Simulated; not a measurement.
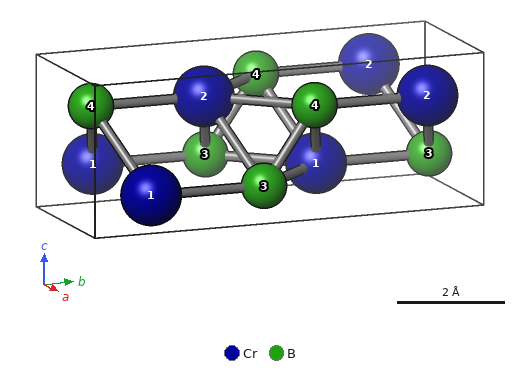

*The structure as given in the input (ball-and-stick view of the cell 2 times as large as that of the calculation, set on its symmetry axes, seen slightly off an axis; atoms are numbered from 1 in the order of the input).*

# Single-point calculation, with input and output: CrB

CrB (4 atoms in the cell), computed with DFT, PBE, plane waves, PAW, spin-polarised.

The structure derives from an entry of the Crystallography Open Database. Some settings of this run were made unusual or wrong on purpose. Figures and captions count atoms from 1; the log counts them from 0 in places.

## The input
```yaml
crystal:
  lattice:
    - [1.4845, -3.929, 0.0]
    - [1.4845, 3.929, 0.0]
    - [0.0, 0.0, 2.932]
  atoms:
    - { symbol: Cr, position: [0.8555, 0.1445, 0.25], spin: 3.0 }
    - { symbol: Cr, position: [0.1445, 0.8555, 0.75], spin: 3.0 }
    - { symbol: B, position: [0.565, 0.435, 0.25] }
    - { symbol: B, position: [0.435, 0.565, 0.75] }
magnetization:
  spin_polarized: true
kpoints:
  mp_grid: { grid: [10, 9, 11] }
scf:
  occupations: { method: fermi_dirac, width: 0.1 }
  lower_state_search: "off"
  max_iter: 60
hamiltonian:
  xc: pbe
  pseudopotentials: { kind: paw }
output:
  forces: true
  stress: true
  eigenvalues: true
  populations: true
```

Run as:
```bash
dft run input.yaml --threads 2 --pin off --max-ram 6144MiB --backend cpu --events-out ev --progress --plain --runs-dir out
```

## What the program printed
```
Warning: crystal.symmetry: narrowed to the stabiliser of the k-point mesh — unitary ops 8 → 4; excluded 4 operations that carry a point of the 10×9×11 mesh (shift [0, 0, 0]) off the mesh (the run samples exactly the mesh kpoints.mp_grid names, as under crystal.symmetry.detect: false, and its converged state has the mesh's symmetry, not the crystal's; ε∞, the Born charges and the force constants of a linear response (`dielectric:` by the response, `phonons.method: dfpt`) are averaged over those of the crystal's operations that the state keeps within a tolerance, where `mesh_tensors`, `unaveraged_element` or `gamma_mean_max_change_ev_ang2` stands beside them; a row that `dielectric.field_direction` solves alone is averaged likewise, with nothing beside; a Γ-centred mesh of equal divisions is mapped onto itself by every operation and keeps the whole group, as does a half-shifted one under kpoints.further_shifts: images)
Engine: dft, x86_64-unknown-linux-gnu
Pseudopotentials: kind: paw
Pseudopotential: Cr, paw, valence charge 14, recommended cutoff 420 eV (normal), Cr.paw
Pseudopotential: B, paw, valence charge 3, recommended cutoff 420 eV (normal), B.paw
Functional definition: PBE
  parameter kappa = 0.804
  parameter beta = 0.06672455060314922
  exchange = pbe_x(kappa = kappa, mu = beta*pi^2/3)
  correlation = pbe_c(beta = beta)
Crystal: 4 atoms, lattice volume = 34.202 Å³
Basis set: ecut = 420 eV, 637 PW (Γ), exchange–correlation on 60×60×40 points (8 copies of the dense FFT grid, shifted against one another)
Bands: 24, of which v1, the nominal top of the filled ones, is band 17 counted from 1 (16 counted from 0)
Symmetry: 4 space group operations
k-points: 276 of 990
Non-local potential: Cr, projectors of the file, l = 0: 3, l = 1: 2, l = 2: 3, l = 3: 1
Non-local potential: B, projectors of the file, l = 0: 2, l = 1: 2, l = 2: 1
PAW form: soft (Blöchl's): semilocal exchange-correlation on the pseudo side does not see the compensation charge
PAW one-centre angular grid: Cr, 590 points (default); XC on 64 Gauss nodes
PAW one-centre angular grid: B, 110 points (default); XC on 64 Gauss nodes
Initial density: superposition of atomic densities (chi_scale 0.1, normalization cell)
Starting moments: Σ|m| = 6 μB on 2 of 4 sites
Initial wavefunctions: pseudopotential atomic-orbital guess
Functional: x = pbe(κ = 0.804, μ = 0.2195149727645171), c = pbe(β = 0.06672455060314922)
SCF iter   1: F=—  HF=-7076.872493 eV  |F-HF|=—  |Δ(HF+E_count)|=         —  Δρ=2.72e-1 (↑2.72e-1 ↓8.72e-2)  dr2=4.14e1  dr2_m=5.01e0  M=1.937 μB ∫|m|=2.203 μB  β_m=0.30  ethr=3.10e-3  ⟨swp⟩=4.8  Hψ=48292  notcnv=0
preconditioner: auto → Kerker (q_TF=auto, 2.726 Å⁻¹)  [metal: Δε(μ)=0.003 eV  Ē_g=9.076 eV  σ=0.100 eV  W_gap=0.01  n_scr=12 (ndim 8)  ℏωp=26.9 eV  f_vac=0.000  D(μ)=2.12/eV (n_scr^D=26)]
spin=Collinear: Kerker preconditioning applied to the charge; magnetization (m = ρ↑ − ρ↓) channel mixes plain (no charge-response kernel on spin).
SCF iter   2: F=—  HF=-7069.645223 eV  |F-HF|=—  |Δ(HF+E_count)|=    7.23e0  Δρ=1.44e-1 (↑1.44e-1 ↓6.91e-2)  dr2=6.80e0  dr2_m=2.95e0  M=2.432 μB ∫|m|=2.837 μB  β_m=0.30  ethr=3.10e-3  ⟨swp⟩=3.0  Hψ=33551  notcnv=0  defer=195
Mixer restart at iter 2: flushing history
spin-set hold released at iteration 2 (the charge has settled, or the pull on large starting moments outlasts its swing): the magnetisation degrees of freedom join the quasi-Newton model from the next iteration; the mixer history was flushed
SCF iter   3: F=—  HF=-7069.002156 eV  |F-HF|=—  |Δ(HF+E_count)|=   6.43e-1  Δρ=8.70e-2 (↑8.70e-2 ↓6.26e-2)  dr2=1.57e0  dr2_m=1.55e0  M=2.302 μB ∫|m|=2.712 μB  β_m=0.53  ethr=3.10e-3  ⟨swp⟩=2.3  Hψ=23312  notcnv=0  defer=155
SCF iter   4: F=—  HF=-7069.174766 eV  |F-HF|=—  |Δ(HF+E_count)|=   1.73e-1  Δρ=4.84e-2 (↑4.84e-2 ↓3.28e-2)  dr2=2.12e-1  dr2_m=4.97e-1  M=1.660 μB ∫|m|=2.003 μB  β_m=0.66  ethr=3.10e-3  ⟨swp⟩=2.5  Hψ=22964  notcnv=0  defer=154
SCF iter   5: F=—  HF=-7069.392383 eV  |F-HF|=—  |Δ(HF+E_count)|=   2.18e-1  Δρ=2.41e-2 (↑1.15e-2 ↓2.41e-2)  dr2=9.10e-2  dr2_m=9.53e-2  M=0.980 μB ∫|m|=1.227 μB  β_m=0.83  ethr=6.23e-4  ⟨swp⟩=2.5  Hψ=25002  notcnv=0  defer=4
SCF iter   6: F=—  HF=-7069.462471 eV  |F-HF|=—  |Δ(HF+E_count)|=   7.01e-2  Δρ=1.17e-2 (↑1.13e-2 ↓1.17e-2)  dr2=1.22e-1  dr2_m=3.12e-3  M=0.048 μB ∫|m|=0.093 μB  β_m=0.91  ethr=2.68e-4  ⟨swp⟩=2.5  Hψ=23127  notcnv=0
SCF iter   7: F=—  HF=-7069.455643 eV  |F-HF|=—  |Δ(HF+E_count)|=   6.83e-3  Δρ=6.82e-3 (↑6.82e-3 ↓1.90e-3)  dr2=9.05e-3  dr2_m=4.98e-3  M=0.226 μB ∫|m|=0.277 μB  β_m=0.96  ethr=2.68e-4  ⟨swp⟩=2.1  Hψ=19579  notcnv=0
SCF iter   8: F=—  HF=-7069.457966 eV  |F-HF|=—  |Δ(HF+E_count)|=   2.32e-3  Δρ=2.74e-3 (↑2.04e-3 ↓2.74e-3)  dr2=2.91e-4  dr2_m=1.75e-3  M=0.137 μB ∫|m|=0.165 μB  β_m=0.94  ethr=2.66e-5  ⟨swp⟩=2.7  Hψ=22629  notcnv=0
SCF iter   9: F=—  HF=-7069.459531 eV  |F-HF|=—  |Δ(HF+E_count)|=   1.57e-3  Δρ=9.20e-4 (↑2.45e-4 ↓9.20e-4)  dr2=2.85e-4  dr2_m=6.63e-5  M=0.028 μB ∫|m|=0.032 μB  β_m=0.97  ethr=8.55e-7  ⟨swp⟩=2.1  Hψ=23568  notcnv=0
SCF iter  10: F=—  HF=-7069.459564 eV  |F-HF|=—  |Δ(HF+E_count)|=   3.28e-5  Δρ=1.22e-4 (↑1.22e-4 ↓1.06e-4)  dr2=1.15e-6  dr2_m=3.56e-6  M=-0.004 μB ∫|m|=0.005 μB  β_m=0.99  ethr=8.39e-7  ⟨swp⟩=2.3  Hψ=22308  notcnv=0
SCF iter  11: F=—  HF=-7069.459562 eV  |F-HF|=—  |Δ(HF+E_count)|=   1.59e-6  Δρ=2.71e-5 (↑1.91e-5 ↓2.71e-5)  dr2=3.85e-7  dr2_m=4.26e-8  M=0.000 μB ∫|m|=0.000 μB  β_m=0.99  ethr=3.37e-9  ⟨swp⟩=2.3  Hψ=24137  notcnv=0
iter 12 did not close the SCF: its close was put off for a magnetic moment that had not settled (scf_convergence_deferred on its scf_iter line)
SCF iter  12: F=-7069.459562 eV  HF=-7069.459562 eV  |F-HF|=2.04e-8  |Δ(HF+E_count)|=   1.62e-9  Δρ=8.91e-6 (↑8.91e-6 ↓4.34e-6)  dr2=2.51e-8  dr2_m=5.39e-9  M=0.000 μB ∫|m|=0.000 μB  β_m=0.95  ethr=2.94e-10  ⟨swp⟩=2.2  Hψ=42256  notcnv=0
iter 13 did not close the SCF: its close was put off for a magnetic moment that had not settled (scf_convergence_deferred on its scf_iter line)
SCF iter  13: F=-7069.459562 eV  HF=-7069.459562 eV  |F-HF|=5.37e-11  |Δ(HF+E_count)|=   4.16e-9  Δρ=1.76e-6 (↑1.61e-6 ↓1.76e-6)  dr2=6.08e-10  dr2_m=6.11e-10  M=0.000 μB ∫|m|=0.000 μB  β_m=0.98  ethr=7.39e-11  ⟨swp⟩=1.4  Hψ=39093  notcnv=0
SCF iter  14: F=-7069.459562 eV  HF=-7069.459562 eV  |F-HF|=1.02e-9  |Δ(HF+E_count)|=   1.55e-9  Δρ=1.02e-6 (↑1.02e-6 ↓9.28e-7)  dr2=1.07e-9  dr2_m=1.49e-11  M=0.000 μB ∫|m|=0.000 μB  ethr=1.79e-12  ⟨swp⟩=1.0  Hψ=39104  notcnv=0
WARN: the starting moments were not kept: the SCF closed with an absolute magnetisation of 5.2e-6 μB, where they sum to 6 μB in size (2 sites). That is at most 0.1 of that sum. Measured as dr2_m measures the in/out step, that magnetisation stands 7.8e-12 eV from none, at or under the dr2_threshold of 1.0e-7 eV: it is no larger than a step whose dr2_m would equal this threshold. The system may hold no moment; this SCF shows only that its start led to no more than that. To try another start: raise the starting moments (crystal.atoms[].spin, magnetization.per_species, magnetization.initial_magnetization, or on a non-collinear deck that types none of these the spinor_matrix: blocks that start its atoms; where the total moment is fixed, keep their sum and leave initial_magnetization as it is; typed ones take the place of any that the run laid by itself, positive ones on a crystal's lanthanoids without a Hubbard term where scf.initial_density.shell_occupations: [] is typed) or, if the notice of its spin-set hold's release reads "site moments contracting" or "site moments show no strong build", lengthen the hold (scf.mixing.spin_hold: { on: { confirm: 4 } }). Each may lead to a state that holds a moment. A second SCF, from the converged charge density, with the starting moments and any scf.initial_density.shell_occupations laid on it anew, would have followed, and was not run: the deck does not ask for one (magnetization.retry_lost_moments is false, the default). To let it run, set magnetization.retry_lost_moments: true and run the deck again, where that key's refused combinations let it; where memory then withholds it, that run's warning says so.
SCF 1 converged in 14 iterations: F = -7069.459562 eV  dr2 = 1.07e-9
  greatest PAW one-centre occupation: 1.000 electrons in one spin orbital (limit 2), on the Cr atom at site 1 (counted from 0), in its partial waves of l = 0
```

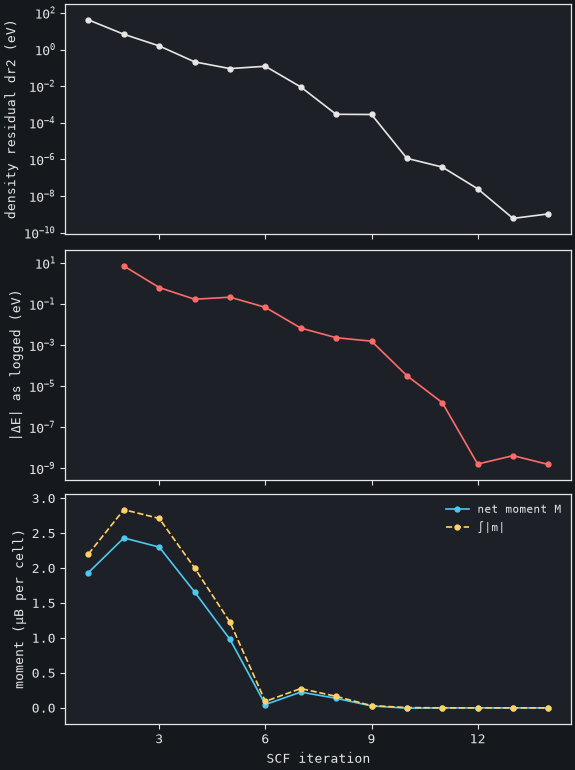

*Convergence of the self-consistent field: density residual dr2, size of the energy change and magnetic moment against the SCF iteration.*

The residual falls almost steadily, with no more than small rises. The net moment goes from 1.9 to 0.0 μB per cell, and ∫|m| falls to zero.

```
SCF converged after 14 iterations
Magnetization: 0.0000 μB (17.0000 up, 17.0000 down)
Absolute magnetization: 0.0000 μB (∫|ρ↑−ρ↓|, with the PAW one-centre terms)
Spin contamination: 0.0000 ħ² per cell (⟨S²⟩ above its minimum at these occupations)
Per-site moments (μB) at R_I (Å): [(3.3694943404124206e-7, 0.8983753853271025), (3.369494340665666e-7, 0.8983753853271025), (-2.2594129238087337e-7, 0.737060278771392), (-2.259412922742414e-7, 0.737060278771392)]
Free energy (F): -7069.459562 eV
Harris-Foulkes:  -7069.459562 eV  (|F-HF|=1.02e-9)
Internal energy: -7069.363260 eV  (E = F + TS)
E sigma→0 (E₀):  -7069.411411 eV
Entropy (-TS):   -0.096303 eV (-24.076 meV/atom)
Fermi energy:    17.737671 eV
--- Per-component energies (eV) ---
  E_band       = -283.297979
  E_kinetic    = 787.587097
  E_local      = -2672.030008  (includes V_loc(G=0)·N_el)
  E_nonlocal   = 178.118879
  E_hartree    = 1171.240734
  E_xc         = -346.805504
  E_vxc        = -436.987045  (∫ρ·V_xc dr)
  E_paw        = -2546.174304  (= ΣΔE_a)
  E_vpaw       = -482.466949  (= ΣTr[D̂ρ^β])
  E_aug_tail   = 0.000757  (compensation charges beyond the density's cutoff)
  E_ewald      = -3641.300909
  E_smearing   = -0.096303  (= −TS)
  E_closure    = 0.000000  (closes the sum)
  Σ components = -7069.459562   (vs F -7069.459562, Δ=0.00e0)
--- Forces (eV/Å), atoms counted from 1 ---
  atom   1  Cr    -0.00509283     0.00027323     0.00000000
  atom   2  Cr     0.00509283    -0.00027323    -0.00000000
  atom   3  B     -0.00251740     0.04406567     0.00000000
  atom   4  B      0.00251740    -0.04406567    -0.00000000
  max |Σ_I F_I| component: 8.67e-19 eV/Å
--- Stress (GPa, compression-positive) ---
       -8.114716      -0.008086       0.000000
       -0.008086      -4.900161      -0.000000
        0.000000      -0.000000      -6.158725
  P = ⅓ Tr σ = -6.3912 GPa (-63.912 kbar)
--- Band table (eV; the first three rows and the last of 552) ---
  k-point 0 ↑: bands = ["-54.2743", "-54.1684", "-25.7812", "-25.6253", "-25.6239", "-25.5135", "-25.4192", "-25.3852", "4.5485", "10.7028", "13.8394", "14.2045", "14.3902", "14.5973", "15.9996", "16.9480", "17.4606", "17.5757", "18.0630", "18.3446", "18.8738", "21.6391", "22.4727", "23.3493"]
  k-point 1 ↑: bands = ["-54.2712", "-54.1696", "-25.7727", "-25.6325", "-25.6206", "-25.5146", "-25.4337", "-25.3916", "4.6729", "10.8059", "13.5237", "13.9141", "14.3314", "14.9787", "15.8986", "16.7018", "17.5672", "17.5975", "18.1003", "18.3418", "18.9414", "21.6179", "22.5109", "23.6864"]
  k-point 2 ↑: bands = ["-54.2625", "-54.1734", "-25.7484", "-25.6505", "-25.6110", "-25.5181", "-25.4732", "-25.4106", "5.0400", "11.0699", "12.4713", "14.1181", "14.1991", "15.2519", "15.6092", "16.1249", "17.7201", "17.8358", "18.1955", "18.3512", "19.1217", "21.4971", "22.6384", "24.4784"]
  k-point 275 ↓: bands = ["-54.2125", "-54.2068", "-25.8115", "-25.8037", "-25.5724", "-25.5460", "-25.4180", "-25.4125", "7.8811", "8.8351", "12.1551", "13.0323", "14.9549", "15.1338", "15.7903", "16.1159", "16.7453", "17.2172", "18.1311", "18.3396", "19.0970", "19.2475", "23.9202", "24.5899"]
--- Löwdin populations: 4 sites ---
  site symbol       q [e]    m [muB]
     0     Cr     13.4589     0.0000
     1     Cr     13.4589     0.0000
     2      B      3.4849    -0.0000
     3      B      3.4849    -0.0000
  spilling = 0.003306 (of n_electrons = 34.000000)
```

## File populations.tsv
```
# site	symbol	l	j	q_up	q_dn
# orbitals = lowdin
# n_electrons = 34.000000
# spilling = 0.003306
0	Cr	0_3S	-	0.989419	0.989419
0	Cr	0_4S	-	0.173088	0.173088
0	Cr	1_3P	-	2.992704	2.992704
0	Cr	2_3D	-	2.574224	2.574223
1	Cr	0_3S	-	0.989419	0.989419
1	Cr	0_4S	-	0.173088	0.173088
1	Cr	1_3P	-	2.992704	2.992704
1	Cr	2_3D	-	2.574224	2.574223
2	B	0_2S	-	0.412461	0.412461
2	B	1_2P	-	1.330006	1.330006
3	B	0_2S	-	0.412461	0.412461
3	B	1_2P	-	1.330006	1.330006
```

## What the run reported

| quantity | value |
| --- | --- |
| outcome | converged |
| space group (tolerance 0.01 Å) | Cmcm (63) |
| electrons treated | 34 |
| free energy | −7069.4596 eV |
| Fermi energy | 17.738 eV |
| net moment of the cell | 0.00 μB |
| integrated absolute moment | 0.00 μB |
| pressure | −6.39 GPa |
| largest force (length of the vector) | 0.044 eV/Å |
| hardware | 2 threads of Intel Xeon (Granite Rapids), 16 GiB of memory available, shared host |
| wall time | 14 s (CPU time 25 s) |
| peak memory | 0.64 GiB |

## Notes

The input was spoiled on purpose: a mesh that breaks the symmetry (`kpoints.mp_grid.grid`). It hardly changed the energy here: the run converged to that of the sound run within 1 meV per atom. Warnings of the run: starting moments were lost or changed; the k-point mesh lowers the symmetry that the run can use.
